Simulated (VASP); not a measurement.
## Optical-spectrum calculation, with input and output: GaS (part 3 of 4)

The same run, continued: GaS (P6₃/mmc, 8 atoms in the cell); Kohn-Sham DFT of a periodic cell, PBEsol with rVV10, VASP PAW PBE potentials, gw, light, no spin polarisation (VASP 6.6.1); cutoff 550 eV, 9×9×2 k-mesh, Gaussian smearing of 0.01 eV. The structure derives from an entry of the Crystallography Open Database.

Geometry of the input (Å; fractional positions):
```
3.5850  0.0000  0.0000
-1.7925  3.1047  0.0000
0.0000  0.0000  15.5000
Ga 0.6667  0.3333  0.8300
Ga 0.3333  0.6667  0.3300
Ga 0.6667  0.3333  0.6700
Ga 0.3333  0.6667  0.1700
S  0.6667  0.3333  0.4000
S  0.3333  0.6667  0.9000
S  0.6667  0.3333  0.1000
S  0.3333  0.6667  0.6000
```

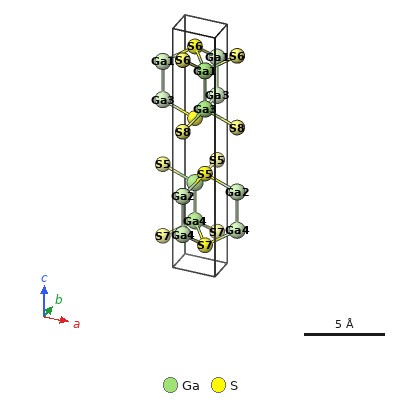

Figure 1. The structure (ball-and-stick view of the cell of the calculation, seen slightly off an axis; neighbours outside the cell are drawn fainter; atoms are numbered from 1 in the order of the input).

### Parts of OUTCAR, continued
```
    24.24839     0.09678     0.09678     0.10481     0.00000     0.00000    -0.00000
    24.67380     0.09083     0.09083     0.11924    -0.00000     0.00000    -0.00000
    25.09921     0.07572     0.07572     0.08586     0.00000    -0.00000    -0.00000
    25.52462     0.07865     0.07865     0.08363    -0.00000     0.00000     0.00000
    25.95003     0.07985     0.07985     0.07683     0.00000    -0.00000    -0.00000
    26.37544     0.09408     0.09408     0.07956     0.00000    -0.00000     0.00000
    26.80085     0.08119     0.08119     0.07309     0.00000    -0.00000     0.00000
    27.22626     0.07668     0.07668     0.07675     0.00000    -0.00000     0.00000
    27.65167     0.07131     0.07131     0.08093     0.00000    -0.00000     0.00000
    28.07708     0.07070     0.07070     0.07813     0.00000    -0.00000    -0.00000
    28.50250     0.07290     0.07290     0.07777     0.00000    -0.00000    -0.00000
    28.92791     0.07172     0.07172     0.07593    -0.00000    -0.00000    -0.00000
    29.35332     0.07177     0.07177     0.08796     0.00000    -0.00000    -0.00000
    29.77873     0.08033     0.08033     0.09072     0.00000    -0.00000    -0.00000
    30.20414     0.06549     0.06549     0.07246    -0.00000    -0.00000    -0.00000
    30.62955     0.07096     0.07096     0.07640    -0.00000    -0.00000    -0.00000
    31.05496     0.07312     0.07312     0.06065    -0.00000    -0.00000    -0.00000
    31.48037     0.07932     0.07932     0.08453    -0.00000    -0.00000    -0.00000
    31.90578     0.07851     0.07851     0.06523    -0.00000    -0.00000    -0.00000
    32.33119     0.06521     0.06521     0.05684    -0.00000    -0.00000     0.00000
    32.75660     0.05213     0.05213     0.05538     0.00000    -0.00000     0.00000
    33.18201     0.04658     0.04658     0.05313     0.00000    -0.00000     0.00000
    33.60742     0.04052     0.04052     0.03742    -0.00000    -0.00000    -0.00000
    34.03283     0.03549     0.03549     0.03946    -0.00000     0.00000     0.00000
    34.45824     0.02627     0.02627     0.02883    -0.00000    -0.00000     0.00000
    34.88365     0.01332     0.01332     0.01360    -0.00000    -0.00000    -0.00000
    35.30906     0.00480     0.00480     0.00466    -0.00000     0.00000     0.00000
    35.73447     0.00281     0.00281     0.00287    -0.00000     0.00000     0.00000
    36.15988     0.00230     0.00230     0.00235    -0.00000     0.00000     0.00000
    36.58529     0.00202     0.00202     0.00206    -0.00000     0.00000     0.00000
    37.01070     0.00183     0.00183     0.00186    -0.00000     0.00000     0.00000
    37.43611     0.00168     0.00168     0.00171    -0.00000     0.00000     0.00000
    37.86152     0.00156     0.00156     0.00158    -0.00000     0.00000     0.00000
    38.28693     0.00146     0.00146     0.00148    -0.00000     0.00000     0.00000
    38.71234     0.00138     0.00138     0.00139    -0.00000     0.00000     0.00000
    39.13775     0.00130     0.00130     0.00132    -0.00000     0.00000     0.00000
    39.56316     0.00123     0.00123     0.00125    -0.00000     0.00000     0.00000
    39.98858     0.00118     0.00118     0.00119    -0.00000     0.00000     0.00000
    40.41399     0.00112     0.00112     0.00113    -0.00000     0.00000     0.00000
    40.83940     0.00107     0.00107     0.00108    -0.00000     0.00000     0.00000
    41.26481     0.00103     0.00103     0.00104    -0.00000     0.00000     0.00000
    41.69022     0.00098     0.00098     0.00099    -0.00000     0.00000     0.00000
    42.11563     0.00094     0.00094     0.00095    -0.00000     0.00000     0.00000

  frequency dependent      REAL DIELECTRIC FUNCTION (independent particle, no local field effects) density-density
     E(ev)        X           Y           Z          XY          YZ          ZX
  --------------------------------------------------------------------------------------------------------------
     0.00000     7.78489     7.78489     7.92700    -0.00000     0.00000     0.00000
     0.42541     7.83393     7.83393     8.00847    -0.00000     0.00000     0.00000
     0.85082     7.98687     7.98687     8.28736    -0.00000     0.00000     0.00000
     1.27623     8.26369     8.26369     8.99414    -0.00000     0.00000     0.00000
     1.70164     8.70809     8.70809     8.42285    -0.00000     0.00000     0.00000
     2.12705     9.41904     9.41904    10.60650    -0.00000     0.00000     0.00000
     2.55246    10.70056    10.70056     9.23021    -0.00000     0.00000     0.00000
     2.97787    12.18844    12.18844    13.93234    -0.00000     0.00000     0.00000
     3.40328    13.84970    13.84970    12.65865    -0.00000     0.00000     0.00000
     3.82869    13.47954    13.47954    10.16723    -0.00000     0.00000     0.00000
     4.25410    13.77184    13.77184     3.85179    -0.00000     0.00000     0.00000
     4.67951    10.92183    10.92183     2.73443     0.00000     0.00000     0.00000
     5.10492     2.21499     2.21499     3.52070     0.00000     0.00000     0.00000
     5.53033     1.83055     1.83055     2.72982    -0.00000     0.00000     0.00000
     5.95575    -3.39957    -3.39957     2.30591     0.00000     0.00000     0.00000
     6.38116    -0.10192    -0.10192     1.98458     0.00000     0.00000     0.00000
     6.80657    -1.14991    -1.14991    -1.81322     0.00000     0.00000     0.00000
     7.23198    -3.93146    -3.93146    -1.25858    -0.00000     0.00000     0.00000
     7.65739    -3.20711    -3.20711    -2.38164    -0.00000     0.00000     0.00000
     8.08280    -4.83229    -4.83229    -3.41386     0.00000     0.00000     0.00000
     8.50821    -3.31546    -3.31546    -1.81047     0.00000     0.00000     0.00000
     8.93362    -2.51039    -2.51039    -1.16656     0.00000     0.00000     0.00000
     9.35903    -2.17558    -2.17558    -0.44004     0.00000     0.00000     0.00000
     9.78444    -1.93897    -1.93897    -0.54495     0.00000     0.00000     0.00000
    10.20985    -2.08159    -2.08159    -0.81356     0.00000     0.00000     0.00000
    10.63526    -1.81938    -1.81938    -1.55725     0.00000     0.00000     0.00000
    11.06067    -1.77359    -1.77359    -1.15481     0.00000     0.00000     0.00000
    11.48608    -1.32518    -1.32518    -1.13496     0.00000     0.00000     0.00000
    11.91149    -1.35298    -1.35298    -1.36647     0.00000     0.00000     0.00000
    12.33690    -1.17354    -1.17354    -1.04212     0.00000     0.00000     0.00000
    12.76231    -0.88327    -0.88327    -0.87879     0.00000     0.00000     0.00000
    13.18772    -0.79988    -0.79988    -0.99725     0.00000     0.00000     0.00000
    13.61313    -0.67130    -0.67130    -0.81459     0.00000     0.00000     0.00000
    14.03854    -0.58487    -0.58487    -0.64644     0.00000     0.00000     0.00000
    14.46395    -0.43813    -0.43813    -0.57076     0.00000     0.00000     0.00000
    14.88936    -0.26051    -0.26051    -0.50703     0.00000     0.00000     0.00000
    15.31477    -0.27995    -0.27995    -0.39096     0.00000     0.00000     0.00000
    15.74018    -0.20447    -0.20447    -0.28353     0.00000     0.00000     0.00000
    16.16559    -0.17469    -0.17469    -0.14619     0.00000     0.00000     0.00000
    16.59100    -0.04222    -0.04222    -0.13773     0.00000     0.00000     0.00000
    17.01642     0.03006     0.03006     0.01008     0.00000     0.00000     0.00000
    17.44183     0.06409     0.06409     0.01431     0.00000     0.00000     0.00000
    17.86724     0.03985     0.03985     0.00922     0.00000     0.00000     0.00000
    18.29265     0.12566     0.12566     0.14348     0.00000     0.00000     0.00000
    18.71806     0.24428     0.24428     0.18789     0.00000     0.00000    -0.00000
    19.14347     0.26411     0.26411     0.14771     0.00000     0.00000    -0.00000
    19.56888     0.23450     0.23450     0.12085     0.00000    -0.00000    -0.00000
    19.99429     0.16236     0.16236     0.07685     0.00000     0.00000     0.00000
    20.41970     0.18968     0.18968     0.13651     0.00000    -0.00000     0.00000
    20.84511     0.26680     0.26680     0.21767     0.00000     0.00000     0.00000
    21.27052     0.30637     0.30637     0.28541     0.00000     0.00000    -0.00000
    21.69593     0.32598     0.32598     0.31769     0.00000     0.00000     0.00000
    22.12134     0.35670     0.35670     0.32337     0.00000    -0.00000    -0.00000
    22.54675     0.33606     0.33606     0.36741     0.00000    -0.00000    -0.00000
    22.97216     0.39785     0.39785     0.40764     0.00000    -0.00000    -0.00000
    23.39757     0.42168     0.42168     0.41102     0.00000    -0.00000    -0.00000
    23.82298     0.43760     0.43760     0.43842     0.00000    -0.00000     0.00000
    24.24839     0.46812     0.46812     0.46266     0.00000     0.00000     0.00000
    24.67380     0.49073     0.49073     0.46905     0.00000    -0.00000     0.00000
    25.09921     0.50208     0.50208     0.49983     0.00000    -0.00000     0.00000
    25.52462     0.53381     0.53381     0.51734     0.00000    -0.00000     0.00000
    25.95003     0.56249     0.56249     0.54897     0.00000    -0.00000     0.00000
    26.37544     0.55305     0.55305     0.54275     0.00000    -0.00000     0.00000
    26.80085     0.57151     0.57151     0.57804     0.00000    -0.00000     0.00000
    27.22626     0.59031     0.59031     0.59688     0.00000     0.00000     0.00000
    27.65167     0.59903     0.59903     0.60412     0.00000     0.00000     0.00000
    28.07708     0.61744     0.61744     0.60589     0.00000     0.00000     0.00000
    28.50250     0.63361     0.63361     0.62186     0.00000    -0.00000     0.00000
    28.92791     0.63322     0.63322     0.63986     0.00000    -0.00000     0.00000
    29.35332     0.64757     0.64757     0.64760     0.00000    -0.00000     0.00000
    29.77873     0.65732     0.65732     0.64161     0.00000    -0.00000     0.00000
    30.20414     0.65252     0.65252     0.64764     0.00000    -0.00000     0.00000
    30.62955     0.66352     0.66352     0.65468     0.00000    -0.00000     0.00000
    31.05496     0.67000     0.67000     0.67134     0.00000    -0.00000     0.00000
    31.48037     0.68081     0.68081     0.67061     0.00000    -0.00000     0.00000
    31.90578     0.67558     0.67558     0.65542     0.00000    -0.00000     0.00000
    32.33119     0.67043     0.67043     0.66952     0.00000     0.00000     0.00000
    32.75660     0.67855     0.67855     0.68555     0.00000     0.00000     0.00000
    33.18201     0.68247     0.68247     0.68201     0.00000     0.00000     0.00000
    33.60742     0.69070     0.69070     0.68949     0.00000     0.00000     0.00000
    34.03283     0.69304     0.69304     0.69365     0.00000     0.00000     0.00000
    34.45824     0.69298     0.69298     0.69220     0.00000     0.00000    -0.00000
    34.88365     0.70479     0.70479     0.70110     0.00000     0.00000    -0.00000
    35.30906     0.72020     0.72020     0.71908     0.00000    -0.00000    -0.00000
    35.73447     0.73414     0.73414     0.73285     0.00000    -0.00000    -0.00000
    36.15988     0.74485     0.74485     0.74379     0.00000    -0.00000    -0.00000
    36.58529     0.75399     0.75399     0.75311     0.00000    -0.00000    -0.00000
    37.01070     0.76215     0.76215     0.76141     0.00000    -0.00000    -0.00000
    37.43611     0.76959     0.76959     0.76897     0.00000    -0.00000    -0.00000
    37.86152     0.77647     0.77647     0.77596     0.00000    -0.00000    -0.00000
    38.28693     0.78289     0.78289     0.78247     0.00000    -0.00000    -0.00000
    38.71234     0.78892     0.78892     0.78858     0.00000    -0.00000    -0.00000
    39.13775     0.79462     0.79462     0.79434     0.00000    -0.00000    -0.00000
    39.56316     0.80001     0.80001     0.79979     0.00000    -0.00000    -0.00000
    39.98858     0.80513     0.80513     0.80497     0.00000    -0.00000    -0.00000
    40.41399     0.81001     0.81001     0.80991     0.00000    -0.00000    -0.00000
    40.83940     0.81467     0.81467     0.81462     0.00000    -0.00000    -0.00000
    41.26481     0.81913     0.81913     0.81912     0.00000    -0.00000    -0.00000
    41.69022     0.82340     0.82340     0.82343     0.00000    -0.00000    -0.00000
    42.11563     0.82750     0.82750     0.82756     0.00000    -0.00000    -0.00000

  frequency dependent IMAGINARY DIELECTRIC FUNCTION (independent particle, no local field effects) current-current
     E(ev)      X         Y         Z        XY        YZ        ZX
  --------------------------------------------------------------------------------------------------------------
     0.00000    31.88769    31.88769    32.53631     0.00000     0.00000    -0.00000
     0.42541     3.23466     3.23466     3.33061     0.00000     0.00000    -0.00000
     0.85082     1.69108     1.69108     1.80996     0.00000     0.00000    -0.00000
     1.27623     1.22033     1.22033     1.59023     0.00000     0.00000    -0.00000
     1.70164     1.03610     1.03610     1.53010     0.00000     0.00000    -0.00000
     2.12705     1.00678     1.00678     1.93180     0.00000     0.00000    -0.00000
     2.55246     1.22462     1.22462     1.86940     0.00000     0.00000    -0.00000
     2.97787     2.93049     2.93049     3.20271     0.00000     0.00000    -0.00000
     3.40328     5.01610     5.01610     7.21704     0.00000     0.00000    -0.00000
     3.82869     7.90294     7.90294    13.10347     0.00000     0.00000    -0.00000
     4.25410     9.49263     9.49263    12.17770     0.00000     0.00000    -0.00000
     4.67951    17.06986    17.06986    10.81395     0.00000     0.00000    -0.00000
     5.10492    16.03487    16.03487     6.01421     0.00000     0.00000    -0.00000
     5.53033    14.54228    14.54228     8.68902     0.00000     0.00000    -0.00000
     5.95575     9.48277     9.48277     7.03020     0.00000     0.00000    -0.00000
     6.38116     9.30962     9.30962     7.15161    -0.00000     0.00000    -0.00000
     6.80657     8.25527     8.25527     8.33976     0.00000     0.00000    -0.00000
     7.23198     7.74728     7.74728     6.76958    -0.00000     0.00000    -0.00000
     7.65739     5.68164     5.68164     6.17280    -0.00000     0.00000    -0.00000
     8.08280     4.85076     4.85076     4.12802    -0.00000     0.00000    -0.00000
     8.50821     2.60445     2.60445     2.99043    -0.00000     0.00000    -0.00000
     8.93362     2.37025     2.37025     2.14606    -0.00000     0.00000    -0.00000
     9.35903     2.32715     2.32715     2.49883     0.00000     0.00000    -0.00000
     9.78444     1.79283     1.79283     2.65812    -0.00000     0.00000    -0.00000
    10.20985     2.04993     2.04993     2.78578     0.00000     0.00000    -0.00000
    10.63526     1.60746     1.60746     2.69619     0.00000     0.00000    -0.00000
    11.06067     1.39745     1.39745     2.25681     0.00000     0.00000    -0.00000
    11.48608     1.22511     1.22511     2.09084    -0.00000     0.00000    -0.00000
    11.91149     0.94118     0.94118     1.31159    -0.00000     0.00000    -0.00000
    12.33690     0.82625     0.82625     1.15874    -0.00000     0.00000    -0.00000
    12.76231     0.73123     0.73123     1.40128    -0.00000     0.00000    -0.00000
    13.18772     0.63710     0.63710     0.90099    -0.00000     0.00000    -0.00000
    13.61313     0.47699     0.47699     0.87976     0.00000     0.00000    -0.00000
    14.03854     0.47645     0.47645     0.75955     0.00000     0.00000    -0.00000
    14.46395     0.42084     0.42084     0.66968    -0.00000     0.00000    -0.00000
    14.88936     0.44824     0.44824     0.59208    -0.00000     0.00000    -0.00000
    15.31477     0.43327     0.43327     0.52518    -0.00000     0.00000    -0.00000
    15.74018     0.38304     0.38304     0.43933     0.00000     0.00000    -0.00000
    16.16559     0.35321     0.35321     0.46966    -0.00000     0.00000    -0.00000
    16.59100     0.27007     0.27007     0.38506     0.00000     0.00000    -0.00000
    17.01642     0.30357     0.30357     0.38561    -0.00000     0.00000    -0.00000
    17.44183     0.32268     0.32268     0.40110    -0.00000     0.00000    -0.00000
    17.86724     0.26992     0.26992     0.33551    -0.00000     0.00000    -0.00000
    18.29265     0.21370     0.21370     0.27746     0.00000     0.00000     0.00000
    18.71806     0.26583     0.26583     0.42200     0.00000     0.00000     0.00000
    19.14347     0.31048     0.31048     0.36226    -0.00000     0.00000    -0.00000
    19.56888     0.36596     0.36596     0.36462     0.00000     0.00000    -0.00000
    19.99429     0.30291     0.30291     0.30331     0.00000     0.00000     0.00000
    20.41970     0.17996     0.17996     0.19960    -0.00000     0.00000     0.00000
    20.84511     0.17233     0.17233     0.14707    -0.00000    -0.00000    -0.00000
    21.27052     0.16585     0.16585     0.14654    -0.00000     0.00000    -0.00000
    21.69593     0.17036     0.17036     0.18807     0.00000     0.00000    -0.00000
    22.12134     0.16945     0.16945     0.14143     0.00000     0.00000    -0.00000
    22.54675     0.13717     0.13717     0.11329    -0.00000    -0.00000    -0.00000
    22.97216     0.09881     0.09881     0.12304    -0.00000    -0.00000    -0.00000
    23.39757     0.12051     0.12051     0.12849     0.00000     0.00000     0.00000
    23.82298     0.09501     0.09501     0.09942    -0.00000    -0.00000     0.00000
    24.24839     0.09240     0.09240     0.10038     0.00000    -0.00000     0.00000
    24.67380     0.08670     0.08670     0.11495     0.00000    -0.00000     0.00000
    25.09921     0.07175     0.07175     0.08187    -0.00000    -0.00000     0.00000
    25.52462     0.07500     0.07500     0.07985     0.00000     0.00000    -0.00000
    25.95003     0.07648     0.07648     0.07335    -0.00000     0.00000    -0.00000
    26.37544     0.09068     0.09068     0.07609    -0.00000    -0.00000     0.00000
```

Time and hardware: the VASP run behind this (8 atoms in its input) took 6.3 min on one MPI rank of Intel Xeon Platinum 8559C (Emerald Rapids). Command: `mpirun -np 1 vasp_std > vasp.out`. The host was shared, so the time is rough.
